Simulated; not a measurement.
**Run report: Bi2Te3, geometry relaxation (part 1 of 2)**

- system: Bi2Te3 (slab, 5 atoms in the cell)
- method: DFT PBE+D3(BJ), scalar-relativistic, plane waves, PAW, no spin polarisation

The structure derives from an entry of the Crystallography Open Database. It belongs to a series of runs on one base structure; here: strain along y -0.020, atoms relaxed. Figures and captions count atoms from 1; the log counts them from 0 in places.

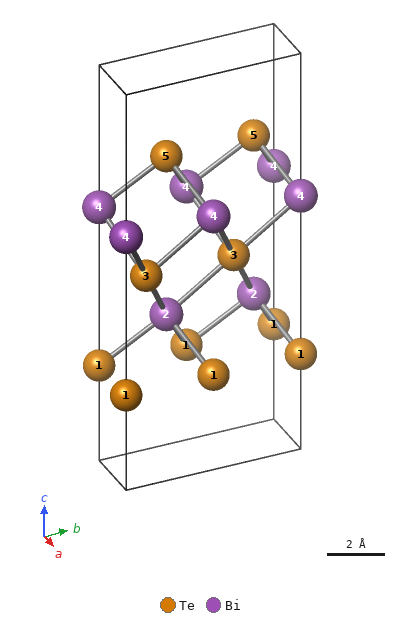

Fig. 1: The input geometry (ball-and-stick view of the 1 × 2 repeat of the cell, with the vacuum cut short, seen slightly off an axis; atoms are numbered from 1 in the order of the input). An atom can appear more than once, as a periodic image. Near neighbours in the periodic cell (some may lie outside the picture): Te has 3 Bi at 3.02 to 3.05 Å; Bi has 6 Te at 3.02 to 3.23 Å; Te has 6 Bi at 3.20 to 3.23 Å.

## Results in brief

```tsv
quantity	value
outcome	converged
electrons treated	78
free energy	−45735.8723 eV
vacuum level above the Fermi level, top face	4.75 eV
vacuum level above the Fermi level, bottom face	4.75 eV
Fermi energy	−4.752 eV
gap on the k-point mesh	1.19 eV
gap on the band path	1.13 eV
final volume	658.85 Å³
vacuum level above the Fermi level (upper face)	4.75 eV
largest force (length of the vector) at the end	0.003 eV/Å
hardware	4 threads of Arm Neoverse V1, 24 GiB of memory available, shared host
wall time	35 s (CPU time 2.2 min)
peak memory	1.3 GiB
```

## Remarks

Warnings of the run: the SCF threshold is looser than advised for the printed stress; the exchange-correlation potential is rough where the density is thin. Spin–orbit coupling is left out, which matters for Bi.

## Input
```yaml
crystal:
  lattice:
    - [4.3497384303, 0.0, 0.0]
    - [-2.1748692152, 3.6916443009, 0.0]
    - [0.0, 0.0, 41.0301607706]
  atoms:
    - { symbol: Te, position: [0.0, 0.0, 0.4076965189] }
    - { symbol: Bi, position: [0.3333333333, 0.6666666667, 0.4501853757] }
    - { symbol: Te, position: [0.6666666667, 0.3333333333, 0.5] }
    - { symbol: Bi, position: [0.0, 0.0, 0.5498146243] }
    - { symbol: Te, position: [0.3333333333, 0.6666666667, 0.5923034811] }
  periodic: [true, true, false]
basis:
  ecutwfc: 420
kpoints:
  mp_grid: { grid: [6, 6, 1] }
  band_path:
    path:
      - [0, 0, 0]
      - [0.5, 0, 0]
      - [0.3333333333333, 0.3333333333333, 0]
      - [0, 0, 0]
    npoints: 8
hamiltonian:
  xc: pbe
  dispersion: d3bj
scf:
  occupations: { method: gaussian, width: 0.02 }
output:
  forces: true
  stress: true
  eigenvalues: true
  write_density: true
  write_potential: true
  elf: true
  volumetric_format: npy
relax:
  adjacent_minimum: "off"
  f_tol: 0.01
  max_steps: 40
```

Run as:
```bash
dft run input.yaml --threads 4 --pin off --max-ram 10240MiB --backend cpu --events-out ev --progress --plain --runs-dir out
```

## Output
```
Warning: output.stress: scf.convergence.dr2_threshold = 1e-7 eV (the SCF's general default) is looser than the 5e-10 eV advised for a printed stress (1e-10 eV for each atom of the cell: 5). What an SCF threshold leaves in a stress goes as its square root, and in the free energy as the threshold itself, and one threshold admits the most on a small cell: of the crystals measured, under no hybrid functional and no lock of the moments, on runs that ended without the residual-converged pass, on stresses that held no estimate of that error, the worst erred by over 100 MPa in a component at 1e-7 eV an atom and by under 5 at 1e-10. Every solve of this run answers to scf.convergence.dr2_threshold, and the tensor of one is reported: a single SCF on the reported geometry and on this run's grids (its basis.xc_grid and basis.ecutrho_ratio typed), with scf.convergence.dr2_threshold at 5e-10 eV or tighter, prints it and tightens no other solve. Else set scf.convergence.dr2_threshold to 5e-10 eV or tighter. The threshold is an SCF's pass mark: one that does not reach it within its budget of iterations ends unconverged, or closes short of it on a stop that the run arms, and scf.convergence.dr2_threshold's page says what that costs each kind of run
Engine: dft, aarch64-unknown-linux-gnu
Pseudopotentials: kind: paw
Pseudopotential: Te, paw, valence charge 16, recommended cutoff 420 eV (normal), Te.paw
Pseudopotential: Bi, paw, valence charge 15, recommended cutoff 420 eV (normal), Bi.paw
Functional definition: PBE
  parameter kappa = 0.804
  parameter beta = 0.06672455060314922
  exchange = pbe_x(kappa = kappa, mu = beta*pi^2/3)
  correlation = pbe_c(beta = beta)
Crystal: 5 atoms, lattice volume = 658.849 Å³
Basis set: ecut = 420 eV, 12843 PW (Γ), exchange–correlation on 60×60×576 points (8 copies of the dense FFT grid, shifted against one another)
Bands: 47, of which v1, the nominal top of the filled ones, is band 39 counted from 1 (38 counted from 0)
Symmetry: 4 space group operations
Space group: C2/m (ITA 12), of the structure as read, at distance tolerance 8.7e-5 Å
k-points: 13 of 36
Non-local potential: Te, projectors of the file, l = 0: 2, l = 1: 2, l = 2: 2, l = 3: 2
Non-local potential: Bi, projectors of the file, l = 0: 2, l = 1: 2, l = 2: 2, l = 3: 2
PAW form: soft (Blöchl's): semilocal exchange-correlation on the pseudo side does not see the compensation charge
PAW one-centre angular grid: Te, 590 points (default); XC on 64 Gauss nodes
PAW one-centre angular grid: Bi, 590 points (default); XC on 64 Gauss nodes
Initial density: superposition of atomic densities (neutral atoms: chi_scale 0, normalization atom), corrected by the library's trained network
Initial wavefunctions: pseudopotential atomic-orbital guess
Functional: x = pbe(κ = 0.804, μ = 0.2195149727645171), c = pbe(β = 0.06672455060314922)
SCF iter   1: F=—  HF=-45735.872611 eV  |F-HF|=—  |Δ(HF+E_count)|=         —  Δρ=1.11e-3  dr2=1.16e-1  ethr=1.77e-3  ⟨swp⟩=19.1  Hψ=4020  notcnv=0
preconditioner: auto → Resta (q_TF=auto, 1.912 Å⁻¹)  ε∞=1.8  [insulator: Δε(μ)=1.143 eV  Ē_g=8.391 eV  σ=0.020 eV  W_gap=1.00  n_scr=90 (ndim 8)  ℏωp=7.7 eV  f_vac=0.722  D(μ)=0.00/eV (n_scr^D=0)  ε∞_Penn≈1.8  vacuum switching on, ρ_ref=5.1e-3 e/Å³]
SCF iter   2: F=—  HF=-45735.904244 eV  |F-HF|=—  |Δ(HF+E_count)|=   3.16e-2  Δρ=2.17e-3  dr2=4.16e-1  ethr=1.48e-4  ⟨swp⟩=5.2  Hψ=1396  notcnv=0  defer=19
SCF iter   3: F=—  HF=-45735.863515 eV  |F-HF|=—  |Δ(HF+E_count)|=   4.07e-2  Δρ=2.45e-4  dr2=4.11e-4  ethr=1.48e-4  ⟨swp⟩=4.3  Hψ=929  notcnv=0  defer=19
SCF iter   4: F=—  HF=-45735.864496 eV  |F-HF|=—  |Δ(HF+E_count)|=   9.82e-4  Δρ=1.12e-4  dr2=8.99e-5  ethr=5.27e-7  ⟨swp⟩=4.2  Hψ=1590  notcnv=0  defer=19
SCF iter   5: F=—  HF=-45735.864573 eV  |F-HF|=—  |Δ(HF+E_count)|=   7.70e-5  Δρ=4.23e-5  dr2=1.03e-5  ethr=1.15e-7  ⟨swp⟩=2.5  Hψ=1106  notcnv=0  defer=19
SCF iter   6: F=-45735.864596 eV  HF=-45735.864597 eV  |F-HF|=4.54e-7  |Δ(HF+E_count)|=   2.33e-5  Δρ=8.71e-6  dr2=1.11e-6  ethr=3.21e-9  ⟨swp⟩=29.0  Hψ=7811  notcnv=0
SCF 1 converged in 6 iterations: F = -45735.864596 eV  dr2 = 1.11e-6
  Residual-converged pass: ⟨swp⟩=1.0  Hψ=663  notcnv=0  max |occ|·‖R‖ = 7.0e-9 eV (tolerance 1.0e-8 eV)  dr2=1.11e-6  dr2_onsite=1.38e-7  max |Δocc| = 0.0e0
  greatest PAW one-centre occupation: 0.998 electrons in one spin orbital (limit 2), on the Te atom at site 2 (counted from 0), in its partial waves of l = 2
relax step   1: F+E_penalty+E_count = -45735.86459613 eV  Δ(F+E_penalty+E_count) = +0.000e0 eV  max|allowed force component| = 1.424e-1 eV/Å  Δτ_max = 0.0000 Å  (6 SCF iters, dr2 threshold 2.50e-6 eV, accepted)
Initial density: handed on by an earlier stage of this run
Initial wavefunctions: those handed on with the density
iter 1 solved again at ethr=1.51e-5 eV; its pass at ethr=3.10e-3 eV (dr2=1.18e-2 eV) is discarded
SCF iter   1: F=—  HF=-45735.863355 eV  |F-HF|=—  |Δ(HF+E_count)|=         —  Δρ=1.40e-3  dr2=9.57e-3  ethr=1.51e-5  ⟨swp⟩=3.5  Hψ=2448  notcnv=0  defer=19
preconditioner: auto → Resta (q_TF=auto, 1.912 Å⁻¹)  ε∞=1.9  [insulator: Δε(μ)=1.254 eV  Ē_g=8.287 eV  σ=0.020 eV  W_gap=1.00  n_scr=90 (ndim 8)  ℏωp=7.7 eV  f_vac=0.717  D(μ)=0.00/eV (n_scr^D=0)  ε∞_Penn≈1.9  vacuum switching on, ρ_ref=5.0e-3 e/Å³]
SCF iter   2: F=—  HF=-45735.862869 eV  |F-HF|=—  |Δ(HF+E_count)|=   4.86e-4  Δρ=7.39e-4  dr2=2.10e-3  ethr=1.23e-5  ⟨swp⟩=2.0  Hψ=809  notcnv=0  defer=19
SCF iter   3: F=—  HF=-45735.863453 eV  |F-HF|=—  |Δ(HF+E_count)|=   5.85e-4  Δρ=2.22e-4  dr2=2.48e-3  ethr=2.70e-6  ⟨swp⟩=4.0  Hψ=1275  notcnv=0  defer=19
SCF iter   4: F=—  HF=-45735.863324 eV  |F-HF|=—  |Δ(HF+E_count)|=   1.29e-4  Δρ=1.61e-4  dr2=1.44e-3  ethr=2.70e-6  ⟨swp⟩=2.7  Hψ=776  notcnv=0  defer=19
SCF iter   5: F=—  HF=-45735.863213 eV  |F-HF|=—  |Δ(HF+E_count)|=   1.11e-4  Δρ=5.65e-5  dr2=9.86e-5  ethr=1.85e-6  ⟨swp⟩=2.0  Hψ=760  notcnv=0  defer=19
SCF iter   6: F=—  HF=-45735.863406 eV  |F-HF|=—  |Δ(HF+E_count)|=   1.92e-4  Δρ=1.45e-5  dr2=5.73e-6  ethr=1.26e-7  ⟨swp⟩=2.0  Hψ=779  notcnv=0  defer=19
SCF iter   7: F=-45735.863406 eV  HF=-45735.863406 eV  |F-HF|=2.56e-8  |Δ(HF+E_count)|=   1.04e-7  Δρ=2.38e-6  dr2=3.46e-8  ethr=1.63e-9  ⟨swp⟩=28.9  Hψ=7270  notcnv=0
SCF 2 converged in 7 iterations: F = -45735.863406 eV  dr2 = 3.46e-8
relax step   2: F+E_penalty+E_count = -45735.86340568 eV  Δ(F+E_penalty+E_count) = +1.190e-3 eV  max|allowed force component| = 1.699e-1 eV/Å  Δτ_max = 0.1140 Å  (7 SCF iters, dr2 threshold 1.27e-6 eV, rejected (line search))
SCF iter   1: F=—  HF=-45735.872198 eV  |F-HF|=—  |Δ(HF+E_count)|=         —  Δρ=7.35e-4  dr2=2.66e-3  ethr=3.32e-5  ⟨swp⟩=7.2  Hψ=2040  notcnv=0  defer=19
preconditioner: auto → Resta (q_TF=auto, 1.912 Å⁻¹)  ε∞=1.8  [insulator: Δε(μ)=1.185 eV  Ē_g=8.345 eV  σ=0.020 eV  W_gap=1.00  n_scr=90 (ndim 8)  ℏωp=7.7 eV  f_vac=0.721  D(μ)=0.00/eV (n_scr^D=0)  ε∞_Penn≈1.8  vacuum switching on, ρ_ref=5.1e-3 e/Å³]
SCF iter   2: F=—  HF=-45735.871997 eV  |F-HF|=—  |Δ(HF+E_count)|=   2.02e-4  Δρ=3.98e-4  dr2=6.83e-4  ethr=3.41e-6  ⟨swp⟩=2.0  Hψ=934  notcnv=0  defer=19
SCF iter   3: F=—  HF=-45735.872322 eV  |F-HF|=—  |Δ(HF+E_count)|=   3.25e-4  Δρ=1.74e-4  dr2=2.57e-3  ethr=8.75e-7  ⟨swp⟩=3.7  Hψ=1191  notcnv=0  defer=19  recentre
SCF iter   4: F=—  HF=-45735.872078 eV  |F-HF|=—  |Δ(HF+E_count)|=   2.44e-4  Δρ=8.30e-5  dr2=1.82e-4  ethr=8.75e-7  ⟨swp⟩=2.2  Hψ=785  notcnv=0  defer=19
SCF iter   5: F=—  HF=-45735.872074 eV  |F-HF|=—  |Δ(HF+E_count)|=   3.65e-6  Δρ=2.14e-5  dr2=2.26e-6  ethr=2.33e-7  ⟨swp⟩=1.7  Hψ=698  notcnv=0  defer=19
SCF iter   6: F=—  HF=-45735.872274 eV  |F-HF|=—  |Δ(HF+E_count)|=   2.00e-4  Δρ=4.73e-6  dr2=9.97e-8  ethr=1.28e-10  ⟨swp⟩=26.2  Hψ=7408  notcnv=0
SCF iter   7: F=-45735.872274 eV  HF=-45735.872274 eV  |F-HF|=1.53e-8  |Δ(HF+E_count)|=   8.01e-8  Δρ=1.28e-6  dr2=8.80e-9  ethr=1.28e-10  ⟨swp⟩=11.1  Hψ=4781  notcnv=0
SCF 3 converged in 7 iterations: F = -45735.872274 eV  dr2 = 8.80e-9
relax step   3: F+E_penalty+E_count = -45735.87227391 eV  Δ(F+E_penalty+E_count) = -7.678e-3 eV  max|allowed force component| = 2.609e-3 eV/Å  Δτ_max = 0.0555 Å  (7 SCF iters, accepted)
```

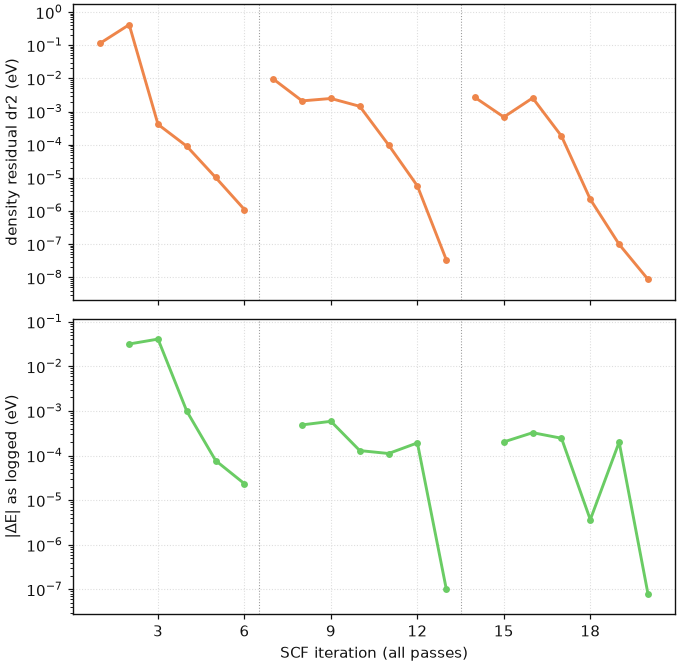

Fig. 2: Convergence of the self-consistent field: density residual dr2 and size of the energy change against the SCF iteration. The dotted lines part the SCF passes of the relaxation: geometry steps, rejected trials and re-solves on a re-selected basis. The passes take 6, 7 and 7 iterations.

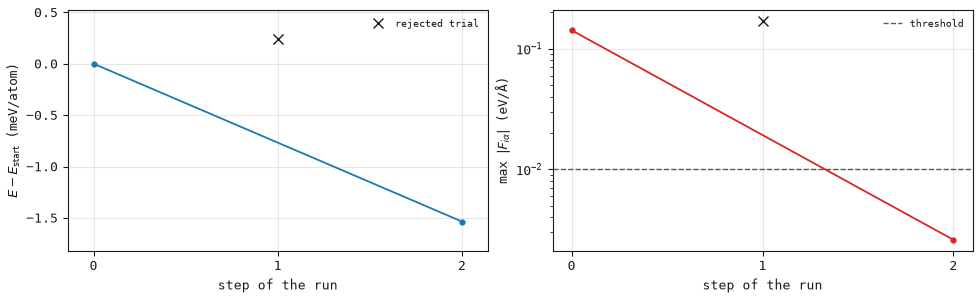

Fig. 3: Progress of the relaxation, step by step (the first geometry is step 0 here and step 1 in the log).

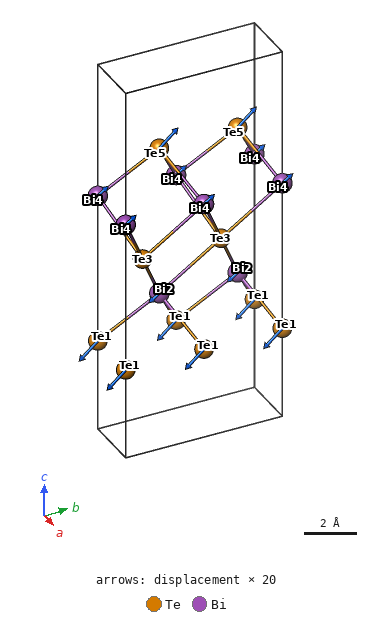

Fig. 4: The starting structure with the displacements as blue arrows, magnified 20 times (ball-and-stick view of the 1 × 2 repeat of the cell, with the vacuum cut short, seen slightly off an axis). Over 2 geometry steps the energy falls by 1.5 meV per atom. The largest force component goes from 0.14 to 0.0026 eV/Å. The line search rejected the trial step at point 1 (counted from 0) and went back. The largest moves, 0.055 Å, are those of Te1 and Te5. Largest moves by element: Te 0.055 Å, Bi 0.029 Å. The cell stays as it was. Distances before and after: Bi2–Te3 3.199 → 3.228 Å, Bi4–Te5 3.016 → 3.041 Å. (Atoms are counted from 1 in the order of the input.)

```
NSCF: frozen V_eff on 25 k-points
WARN: The output density's exchange-correlation potential varies sharply where the density is thin. Do not read a vacuum level from v_tot or v_xc, or from such a field of the output density. On a cell that repeats whose density bears no net charge and no dipole along the vacuum's axis use v_es (v_loc + v_h of the components); under efield.dipole_correction with no amplitude use v_es + v_field, which holds any external_charges[].barrier, or the levels of the report's work_function block, which leave it out; under a non-zero efield.amplitude the vacuum is tilted and has no level; on a cell that repeats and bears such a dipole with no correction it is tilted too, and efield.dipole_correction with no amplitude gives each side of its ramp a level where efield: is served; in a cell that repeats whose density bears a net charge (total_charge, or a fill off its count) it is curved and has none; of a slab under crystal.periodic whose density bears no net charge use v_es, which has a level on each side, short of where the two are joined; of another it falls or rises all the way out and has none; of a slab beside external_charges read slab_vacuum_level instead, which it has where they leave it neutral. The grid or the basis barely resolves most such structure, and the values can differ between equally converged runs; as a rule a tighter scf.convergence.dr2_threshold does not remove it. Where the density itself ripples (under the LDA too) a higher basis.ecutwfc lessens it. The files hold the spikes' plane waves up to the density's cutoff. Files: v_tot_of_output_density and the like, and their columns of v_z.tsv (output.write_potential); v_xc_of_output_density and the like, and their columns of v_comp_z.tsv (output.write_potential_components). Measured: with its Gaussian average of σ = 0.25 Å subtracted twice, the exchange-correlation potential is over 0.1 eV at 2 of the grid points where the equally averaged density (valence and model cores) is under 1e-3 e/Å³, and 0.101 eV at the most among them, at an averaged density of 7.5e-10 e/Å³. See output.write_potential in the manual, Limitations
SCF converged after 7 iterations
Free energy (F): -45735.872274 eV
Harris-Foulkes:  -45735.872274 eV  (|F-HF|=1.53e-8)
Internal energy: -45735.872274 eV  (E = F + TS)
E sigma→0 (E₀):  -45735.872274 eV
Fermi energy:    -4.751703 eV
```
